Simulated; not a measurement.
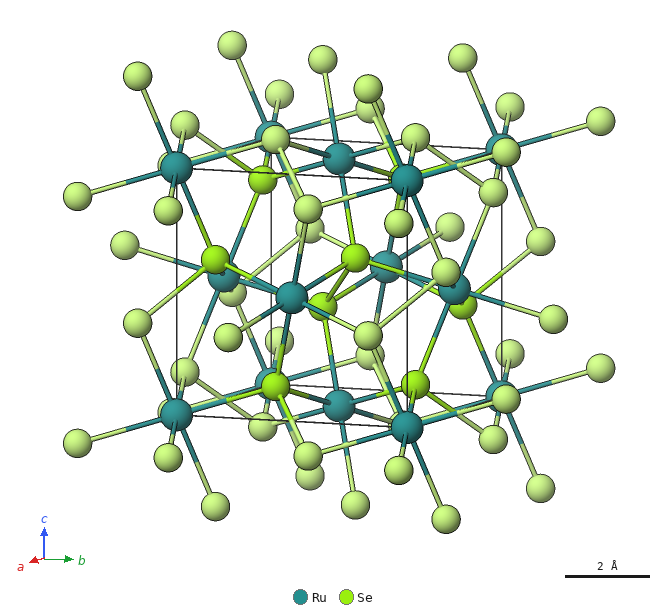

View slightly off an axis, drawn as a ball-and-stick model. The wireframe shows the conventional unit cell. Bonded atoms from the next cells complete the picture, in fainter colours.

RuSe₂, pyrite, space group Pa-3 (No. 205), a = 5.971 Å, b = 5.971 Å, c = 5.971 Å, α = 90.00°, β = 90.00°, γ = 90.00°. Origin of the cell: a structure listed in the Materials Project. Earlier steps of the study may have refined or changed the cell and positions. The program was used for an electronic-structure calculation on it.

This one geometry was computed with an electronic-structure code (DFT, plane waves, PAW) at four levels of theory: r2SCAN, PBE with spin-orbit coupling, PBE and LDA. It was relaxed beforehand with r2SCAN.

**Which level gives the highest pressure at this volume, and what does that say about its equilibrium volume?**

Highest: PBE with spin-orbit coupling (2.1 GPa) and PBE (2.0 GPa), which points to the largest equilibrium volume. Lowest, with the smallest volume: LDA (-6.9 GPa). Levels within 0.5 GPa of each other can't be told apart.

**How does the band gap change with the level of theory?**

LDA: a gap of 0.30 eV, indirect; PBE with spin-orbit coupling: a gap of 0.34 eV, indirect; PBE: a gap of 0.35 eV, indirect; r2SCAN: a gap of 0.50 eV, indirect.

**Collect the results in a table.**

| level | cutoff (eV) | k-mesh of the run's cell | gap (eV) | pressure (GPa) |
| --- | --- | --- | --- | --- |
| r2SCAN | 500 | 4×4×4 | 0.50 | 0.0 |
| PBE with spin-orbit coupling | 420 | 4×4×4 | 0.34 | 2.1 |
| PBE | 420 | 4×4×4 | 0.35 | 2.0 |
| LDA | 420 | 4×4×4 | 0.30 | -6.9 |

Gaps are taken on the k-mesh, the band path or extra points of each run.

Time and hardware: 4 timed runs behind this (inputs of 12 atoms) needed 9.8 s to 2.4 min of wall time each, on 4 threads of Arm Neoverse N1. Of these: LDA single point, 9.8 s; r2SCAN single point, 23 s; PBE band structure, 28 s. Launch command: `dft run input.yaml --threads 4 --pin off --max-ram 7372MiB --backend cpu --events-out ev --progress --plain --runs-dir out`. This isn't a like-for-like benchmark. The hosts were shared, so the times are rough. The program was a development build.
